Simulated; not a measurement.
Single-point calculation, with input and output: In24BAs23 (part 2 of 2)

The same run, continued: In24BAs23 (defect cell, 48 atoms in the cell); DFT PBE, scalar-relativistic, plane waves, PAW, spin-polarised; cutoff 420 eV, 1×1×1 k-mesh, Gaussian smearing of 0.05 eV, collinear spins. The structure derives from a Materials Project entry.

Output, continued:
```
--- Forces (eV/Å), atoms counted from 1 ---
  atom   1  In     0.00563665    -0.00377606    -0.02478497
  atom   2  In    -0.00462162     0.00145810     0.00451214
  atom   3  In    -0.00484729    -0.00054640    -0.00986134
  atom   4  In    -0.01026807     0.00461708    -0.00141750
  atom   5  In    -0.00093255    -0.00583979     0.00974727
  atom   6  In     0.00150879     0.00413205     0.00773736
  atom   7  In    -0.00124529     0.00473664    -0.00285553
  atom   8  In    -0.00419001    -0.00163421    -0.00281801
  atom   9  In     0.00535869     0.00351061     0.00958210
  atom  10  In    -0.00227521    -0.00384142     0.00745844
  atom  11  In    -0.00709562     0.00611475    -0.00139443
  atom  12  In    -0.00173290     0.00421749    -0.00939325
  atom  13  In    -0.00194545     0.00327555     0.00051560
  atom  14  In     0.00080549    -0.00135416    -0.01257585
  atom  15  In     0.00194880    -0.00520709     0.00006977
  atom  16  In    -0.00682045     0.00761390     0.01336605
  atom  17  In    -0.00184120    -0.00551664    -0.00618881
  atom  18  In     0.00538213     0.00338061     0.00060092
  atom  19  In    -0.00117070     0.00094957     0.01254339
  atom  20  In    -0.00388954     0.00061873     0.01270812
  atom  21  In     0.00357958     0.00147669    -0.00618507
  atom  22  In     0.00082511    -0.00422085     0.00075653
  atom  23  In    -0.00922784     0.00133016     0.01214955
  atom  24  In     0.00556500    -0.00052962    -0.00086053
  atom  25  B     -0.00000023    -0.00004385     0.01256548
  atom  26  As    -0.00582367     0.00413004    -0.00781012
  atom  27  As     0.00203180    -0.00624127     0.00834873
  atom  28  As     0.00949135    -0.00556412     0.00964643
  atom  29  As    -0.00478482     0.00327953    -0.01027905
  atom  30  As    -0.00853956    -0.00798887    -0.01379380
  atom  31  As     0.00630535    -0.00058218     0.00689564
  atom  32  As     0.00463397    -0.00533502     0.00714927
  atom  33  As    -0.00560183     0.00386634    -0.01075129
  atom  34  As     0.00252706     0.01102283    -0.01350250
  atom  35  As     0.00920132    -0.00312412     0.00926653
  atom  36  As     0.00471335     0.00058456     0.00872950
  atom  37  As     0.00494118    -0.00333962     0.00385140
  atom  38  As    -0.00499176     0.00351320     0.01863040
  atom  39  As     0.00395375    -0.00862685    -0.00469626
  atom  40  As     0.00256294    -0.00651510    -0.01803302
  atom  41  As    -0.00408703     0.00148062     0.01008177
  atom  42  As    -0.00422194     0.00097032     0.00517437
  atom  43  As     0.00742082     0.00015303    -0.01365605
  atom  44  As     0.00404361    -0.00717620    -0.01359514
  atom  45  As    -0.00379755     0.00333370     0.00966404
  atom  46  As    -0.00295203     0.00322198     0.00492424
  atom  47  As     0.00576401     0.00186499    -0.01729399
  atom  48  As     0.00870520     0.00214921    -0.00492854
  max |Σ_I F_I| component: 1.77e-6 eV/Å
--- Band table (eV) ---
  k-point 0 ↑: bands = ["-27.8513", "-27.8513", "-27.8499", "-27.8499", "-27.8387", "-27.8387", "-27.8361", "-27.8361", "-27.8319", "-27.8319", ... 187 levels left out ..., "-6.9318", "-6.9301", "-6.9297", "-6.9279", "-6.9266", "-6.9258", "-6.9086", "-6.9079", "-6.9028", "-6.9015", "-6.8985", "-6.8975", "-6.8958", "-6.8935", "-6.8919", "-6.8899", "-6.8851", "-6.8453", "-6.8450", "-6.8390", "-6.8295", "-6.8256", "-6.8038", "-6.7946", "-6.7897", "-6.7626", "-6.7615", "-6.7478", "-6.7220",
      "-6.7196", "-6.7037", "-6.7028", "-6.6954", "-6.6917", "-6.6731", "-6.6589", "-6.6109", "-6.6074", "-4.3530", "-3.7179", "-3.6789", "-3.2915", "-3.2883", "-3.2800", "-3.2783", "-3.2462", "-3.2288", "-3.2103", "-3.1699", "-3.0401", "-2.9658", "-2.8079", "-2.7881", "-2.7857", "-2.7755", "-2.6801", "-2.6752", "-2.6548", "-2.6469", "-2.6003", "-2.5228", "-0.0518", "1.6122", "1.6714", "1.7074", "1.7139", "1.7208", "1.7547", "1.8440",
      "1.8797", "2.0521", "2.0801", "2.0989", "2.1350", "2.4035", "2.6484", "2.6669", "2.6809", "2.6925", "2.7330", "2.8271", "2.8487", "3.1363", "3.6760", "3.6770", "3.8334", "4.0188", "4.0360", "4.1929", "4.1957", "4.8550", "4.8552", "4.8775", "4.9098", "5.0557", "5.1053", "5.1256", "5.1332", "5.1585", "5.3723", "5.4322", "5.4359", "5.4478", "5.4567", "5.4574", "5.4804", "5.4805", "5.4918", "5.5423",
      "5.5498", "5.5735", "5.5824", "5.6065", "5.6187", "5.6199", "5.6304", "5.6306", "5.6998", "5.7203", "5.7645", "5.7707", "5.7994", "5.8563", "5.9227", "6.3298", "6.3418", "6.3820", "6.3982", "6.4591", "6.5045", "6.5342", "7.0906", "7.2741", "7.3899", "7.4018", "8.0608", "8.6509", "8.6973", "8.7106", "8.7647", "8.9965", "9.3740", "9.6184", "9.6702", "9.8211", "9.8329", "9.8465", "9.8541", "9.8832",
      "9.9046", "9.9152", "9.9984", "10.0252", "10.1498", "10.1957", "10.3316", "10.4429", "10.4599", "10.5074", "10.5388", "10.8430", "10.8473", "10.9018", "10.9543", "10.9862", "11.0015", "11.0306", "11.0526", "11.0940", "11.1016", "11.1508", "11.1606", "11.1994", "11.2711", "11.3017", "11.4001", "11.4028", "11.4114", "11.4197", "11.4794", "11.9133", "12.1919", "12.2448", "12.2663", "12.2963", "12.3074", "12.3119", "12.3469", "12.3505",
      "12.3923", "12.4729", "12.4823", "12.5972", "12.6439", "12.6814", "12.7063", "13.0515", "13.1325", "13.1662", "13.1759"]
  k-point 0 ↓: bands = ["-27.8513", "-27.8513", "-27.8499", "-27.8499", "-27.8387", "-27.8387", "-27.8361", "-27.8361", "-27.8319", "-27.8319", ... 187 levels left out ..., "-6.9318", "-6.9301", "-6.9297", "-6.9279", "-6.9266", "-6.9258", "-6.9086", "-6.9079", "-6.9028", "-6.9015", "-6.8985", "-6.8975", "-6.8958", "-6.8935", "-6.8919", "-6.8899", "-6.8851", "-6.8453", "-6.8450", "-6.8390", "-6.8295", "-6.8256", "-6.8038", "-6.7946", "-6.7897", "-6.7626", "-6.7615", "-6.7478", "-6.7220",
      "-6.7196", "-6.7037", "-6.7028", "-6.6954", "-6.6917", "-6.6731", "-6.6589", "-6.6109", "-6.6074", "-4.3530", "-3.7179", "-3.6789", "-3.2915", "-3.2883", "-3.2800", "-3.2783", "-3.2462", "-3.2288", "-3.2103", "-3.1699", "-3.0401", "-2.9658", "-2.8079", "-2.7881", "-2.7857", "-2.7755", "-2.6801", "-2.6752", "-2.6548", "-2.6469", "-2.6003", "-2.5228", "-0.0518", "1.6122", "1.6714", "1.7074", "1.7139", "1.7208", "1.7547", "1.8440",
      "1.8797", "2.0521", "2.0801", "2.0989", "2.1350", "2.4035", "2.6484", "2.6669", "2.6809", "2.6925", "2.7330", "2.8271", "2.8487", "3.1363", "3.6760", "3.6770", "3.8334", "4.0188", "4.0360", "4.1929", "4.1957", "4.8550", "4.8552", "4.8775", "4.9098", "5.0557", "5.1053", "5.1256", "5.1332", "5.1585", "5.3723", "5.4322", "5.4359", "5.4478", "5.4567", "5.4574", "5.4804", "5.4804", "5.4918", "5.5423",
      "5.5498", "5.5735", "5.5824", "5.6065", "5.6187", "5.6199", "5.6305", "5.6306", "5.6998", "5.7203", "5.7645", "5.7707", "5.7994", "5.8563", "5.9227", "6.3298", "6.3418", "6.3820", "6.3982", "6.4591", "6.5044", "6.5342", "7.0906", "7.2741", "7.3899", "7.4018", "8.0608", "8.6509", "8.6973", "8.7106", "8.7647", "8.9965", "9.3740", "9.6184", "9.6702", "9.8211", "9.8329", "9.8465", "9.8541", "9.8832",
      "9.9046", "9.9152", "9.9984", "10.0252", "10.1498", "10.1956", "10.3316", "10.4429", "10.4599", "10.5074", "10.5388", "10.8430", "10.8473", "10.9018", "10.9543", "10.9862", "11.0015", "11.0306", "11.0526", "11.0940", "11.1016", "11.1508", "11.1606", "11.1994", "11.2712", "11.3017", "11.4001", "11.4028", "11.4114", "11.4197", "11.4794", "11.9133", "12.1919", "12.2448", "12.2663", "12.2963", "12.3074", "12.3119", "12.3469", "12.3505",
      "12.3923", "12.4729", "12.4823", "12.5972", "12.6439", "12.6814", "12.7063", "13.0515", "13.1325", "13.1662", "13.1759"]
--- Löwdin populations: 48 sites ---
  site symbol       q [e]    m [muB]
     0     In     12.6480     0.0000
     1     In     12.7473    -0.0000
     2     In     12.7391    -0.0000
     3     In     12.7387    -0.0000
     4     In     12.7308     0.0000
     5     In     12.7373    -0.0000
     6     In     12.7297    -0.0000
     7     In     12.7297    -0.0000
     8     In     12.7308     0.0000
     9     In     12.7373    -0.0000
    10     In     12.7387    -0.0000
    11     In     12.7391    -0.0000
    12     In     12.6518     0.0000
    13     In     12.7380    -0.0000
    14     In     12.7258    -0.0000
    15     In     12.6490     0.0000
    16     In     12.7245    -0.0000
    17     In     12.7340     0.0000
    18     In     12.7249     0.0000
    19     In     12.7250     0.0000
    20     In     12.7246    -0.0000
    21     In     12.7340     0.0000
    22     In     12.6490     0.0000
    23     In     12.7258    -0.0000
    24      B      3.8068    -0.0000
    25     As     15.2180     0.0000
    26     As     15.2140     0.0000
    27     As     15.2156     0.0000
    28     As     15.2182    -0.0000
    29     As     15.2187    -0.0000
    30     As     15.2237    -0.0000
    31     As     15.2237    -0.0000
    32     As     15.2182    -0.0000
    33     As     15.2186    -0.0000
    34     As     15.2156     0.0000
    35     As     15.2140     0.0000
    36     As     15.2247     0.0000
    37     As     15.2219    -0.0000
    38     As     15.2170     0.0000
    39     As     15.2222    -0.0000
    40     As     15.2245    -0.0000
    41     As     15.2241     0.0000
    42     As     15.2219     0.0000
    43     As     15.2219     0.0000
    44     As     15.2245    -0.0000
    45     As     15.2241     0.0000
    46     As     15.2222    -0.0000
    47     As     15.2170     0.0000
  spilling = 0.001327 (of n_electrons = 660.000000)
--- Bader charges: 48 sites ---
  site symbol  charge [e]  shift [e]    m [muB]
     0     In      0.6536     0.0019     0.0000
     1     In      0.6825     0.0017     0.0000
     2     In      0.6944     0.0017     0.0000
     3     In      0.6953     0.0017     0.0000
     4     In      0.7044     0.0018     0.0000
     5     In      0.6966     0.0018     0.0000
     6     In      0.7062     0.0018     0.0000
     7     In      0.7062     0.0018     0.0000
     8     In      0.7044     0.0018     0.0000
     9     In      0.6966     0.0018     0.0000
    10     In      0.6953     0.0017     0.0000
    11     In      0.6945     0.0017     0.0000
    12     In      0.6632     0.0018     0.0000
    13     In      0.6974     0.0018     0.0000
    14     In      0.7076     0.0017     0.0000
    15     In      0.6713     0.0018     0.0000
    16     In      0.7098     0.0017     0.0000
    17     In      0.7004     0.0018     0.0000
    18     In      0.7096     0.0017     0.0000
    19     In      0.7096     0.0017     0.0000
    20     In      0.7098     0.0017     0.0000
    21     In      0.7003     0.0018     0.0000
    22     In      0.6712     0.0018     0.0000
    23     In      0.7076     0.0018     0.0000
    24      B     -0.6977     0.0037     0.0000
    25     As     -0.6929     0.0019     0.0000
    26     As     -0.6905     0.0016     0.0000
    27     As     -0.6936     0.0016     0.0000
    28     As     -0.6909     0.0016     0.0000
    29     As     -0.6950     0.0016     0.0000
    30     As     -0.6979     0.0018     0.0000
    31     As     -0.6979     0.0018     0.0000
    32     As     -0.6909     0.0016     0.0000
    33     As     -0.6950     0.0016     0.0000
    34     As     -0.6936     0.0016     0.0000
    35     As     -0.6905     0.0016     0.0000
    36     As     -0.7002     0.0016     0.0000
    37     As     -0.6970     0.0016     0.0000
    38     As     -0.6905     0.0016     0.0000
    39     As     -0.6998     0.0016     0.0000
    40     As     -0.6992     0.0018     0.0000
    41     As     -0.6975     0.0018     0.0000
    42     As     -0.6951     0.0018     0.0000
    43     As     -0.6952     0.0018     0.0000
    44     As     -0.6992     0.0018     0.0000
    45     As     -0.6975     0.0018     0.0000
    46     As     -0.6998     0.0016     0.0000
    47     As     -0.6904     0.0016     0.0000
  estimated error of the sums over rays = 3.6e-4 e
```

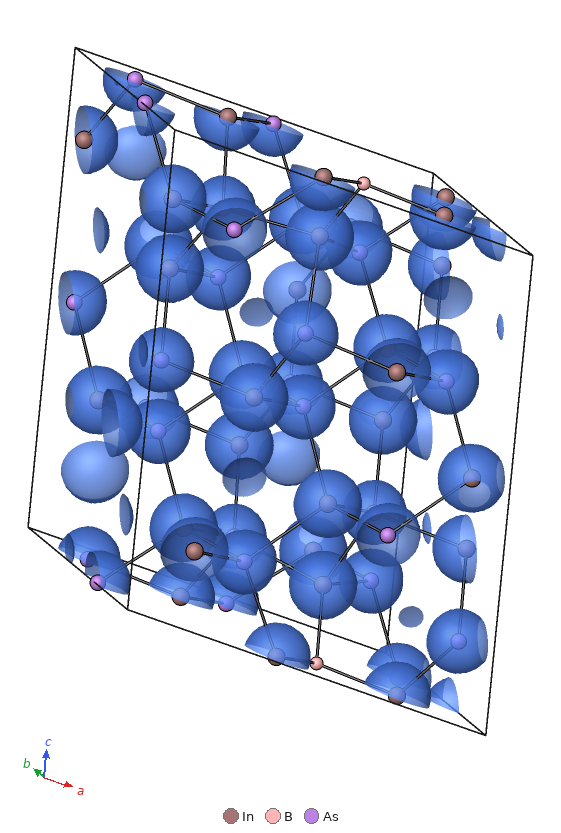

Fig. 1: Isosurface of the valence pseudo-density at 0.8 e/Å³ (blue), seen slightly off an axis. Sticks mark near contacts. The outline is the calculation cell. At this value the density breaks into separate islands; it holds about 70 % of the electrons treated as valence (semicore included). It is pinched off along the In–B (2.25 Å), In–As (2.63 Å), In–B (2.30 Å) and In–As (2.68 Å) contacts. On the grid the lowest density along these lines, outside the cores, is 0.54 e/Å³ (In–B, 2.25 Å), 0.41 e/Å³ (In–As, 2.63 Å), 0.48 e/Å³ (In–B, 2.30 Å) and 0.38 e/Å³ (In–As, 2.68 Å). In a PAW calculation such maps are meaningful between the atoms, not at the nuclei.

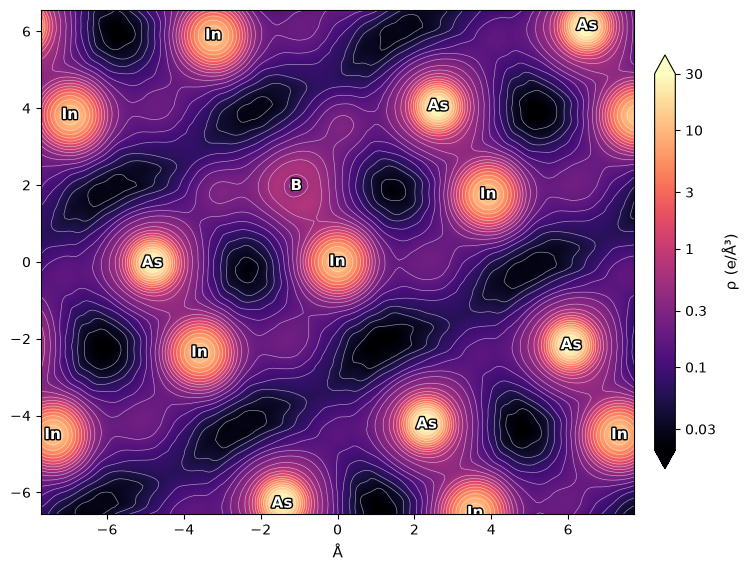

Fig. 2: Valence charge density (pseudo) on the (11̄0) plane of the calculation cell. Atoms in the plane: In, B and As. In–B (2.25 Å): ρ is about 0.55 e/Å³ halfway. In–As (2.64 Å): the density is about 0.41 e/Å³ at the midpoint. In–As (2.66 Å): ρ is about 0.4 e/Å³ halfway. Away from the nuclei the density in this plane falls to 0.02 e/Å³ at its lowest.

Summary:

| quantity | value |
| --- | --- |
| outcome | converged |
| electrons treated | 660 |
| free energy | −246203.1119 eV |
| Fermi energy | 7.329 eV |
| gap on the k-point mesh | 0.12 eV |
| net moment of the cell | 0.00 μB |
| integrated absolute moment | 0.00 μB |
| largest force (length of the vector) | 0.026 eV/Å |
| wall time | 85 s (CPU time 11 min) |
| peak memory | 3.1 GiB |

Notes:

Warnings of the run: starting moments were lost or changed. The mesh needn't hold the band edges, so the true gap of this method can differ. The k-point mesh may be coarse for a cell of this size, so the results may not be converged.

Hardware used: 8 threads of AMD EPYC 7R43 (Zen 3). The host was shared with other jobs. The program was a development build.
